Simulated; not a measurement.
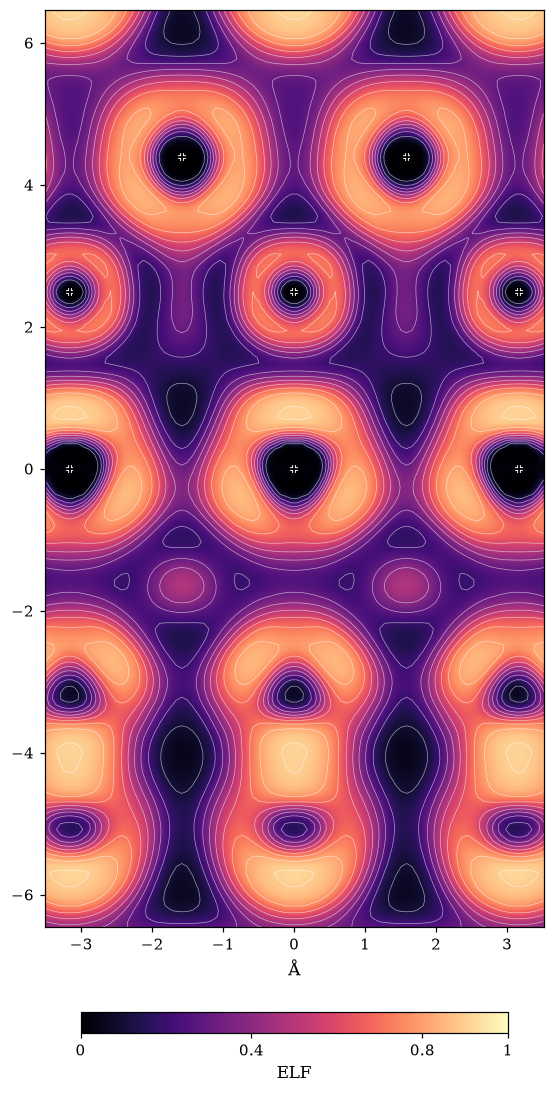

The electron localisation function on a plane through atoms (crosses mark nuclei in the plane).

Level of theory: DFT PBEsol, scalar-relativistic, plane waves, PAW.

Candidates:
A. TiCd, a = 2.77 Å, b = 2.77 Å, c = 8.60 Å, α = 90.00°, β = 90.00°, γ = 90.00°. Space group P4/nmm; changed on purpose from its base cell (volume × 0.91, shape and atoms relaxed); computed pressure about 11 GPa in this cell; computed without spin polarisation.
B. GaAs (slab), a = 4.00 Å, b = 4.00 Å, c = 24.07 Å, α = 90.00°, β = 90.00°, γ = 90.00°. Relaxed with some atoms held in place (force components of up to 0.5 eV/Å remain on those).
C. P2W, a = 3.16 Å, b = 11.16 Å, c = 4.97 Å, α = 90.00°, β = 90.00°, γ = 90.00°. Space group Cmc2₁; computed pressure about −2 GPa in this cell.

> Which system is this?

Candidate C: P2W on the (011) plane of the conventional cell, which holds P and W. P–W (2.48 Å): the ELF peaks at about 0.85 in the valence shell of P, 0.8 Å from its nucleus, and is about 0.50 at the midpoint.

Wall-clock times: PBEsol relaxation (2 runs, 6 atoms), 43 to 97 s each on 2 threads; PBEsol fixed-volume relaxation (4 atoms), 1.8 min on one thread. They ran on various AMD EPYC, Arm Neoverse and Intel Xeon processors. Each time covers all that its run computed. The hosts were shared with other jobs. The program was a development build.
